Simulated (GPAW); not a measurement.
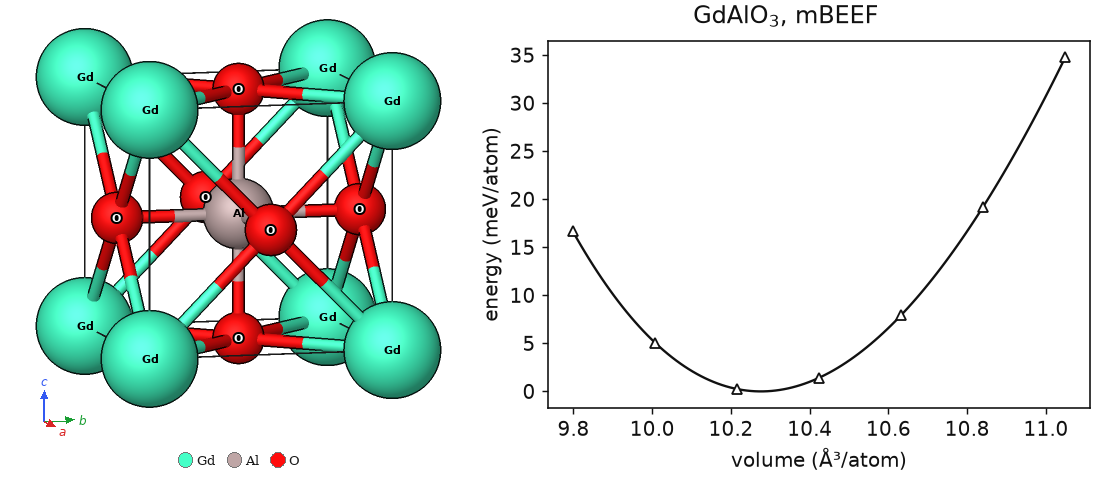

The plot gives the computed energy against volume for GdAlO₃, space group Pm-3m (No. 221). The conventional cell is drawn beside the plot.

Structure:
```xyz
5
Lattice="3.7353 0.0000 0.0000 0.0000 3.7353 0.0000 0.0000 0.0000 3.7353" Properties=species:S:1:pos:R:3 pbc="T T T"
Gd    0.0000    0.0000    0.0000
Al    1.8677    1.8677    1.8677
O     1.8677    1.8677    0.0000
O     1.8677    0.0000    1.8677
O     0.0000    1.8677    1.8677
```

Computed with GPAW 26.7.0: PAW DFT in plane waves, on a grid or in atomic orbitals, collinear spins; energies at scaled volumes of the given cell, shape and fractions fixed, counted from the fit's minimum, third-order Birch-Murnaghan fit. Level: mBEEF, collinear spin.

k mesh 5×5×5; occupations Fermi–Dirac; smearing width 0.05 eV; potentials GPAW PAW data sets (gpaw data 1.2.1); wave cutoff 800 eV; program settings basis pw.

This calculation gives: equilibrium volume 10.28 Å³/atom and bulk modulus 220 GPa.

Now the level changes from mBEEF to TASK. Predict the effect.

The equilibrium volume rises from 10.28 to 10.99 Å³/atom (+6.9 %) and the bulk modulus falls from 220 to 188 GPa (−15 %).

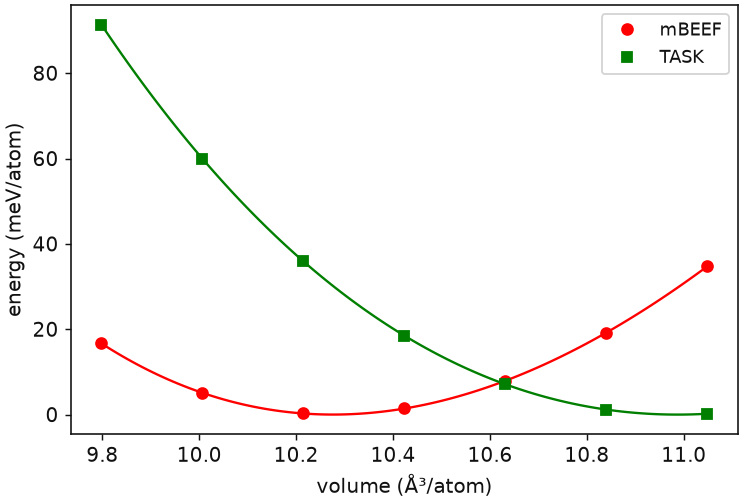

The two results together.

For both, limits of the calculation: compensation charges of f shells cut short; the fit and the printed pressures may not fully agree, or the minimum may lie near the end of the range.

V0 and the bulk modulus come from third-order Birch–Murnaghan fits.

Wall time of the runs with 5 atoms in the input: mBEEF equation of state, 12 min; TASK equation of state, 13 min. They ran on one thread of AMD EPYC 7B13 (Zen 3). The times give a sense of scale, and aren't a controlled comparison. The hosts were shared with other jobs, which can slow a run.
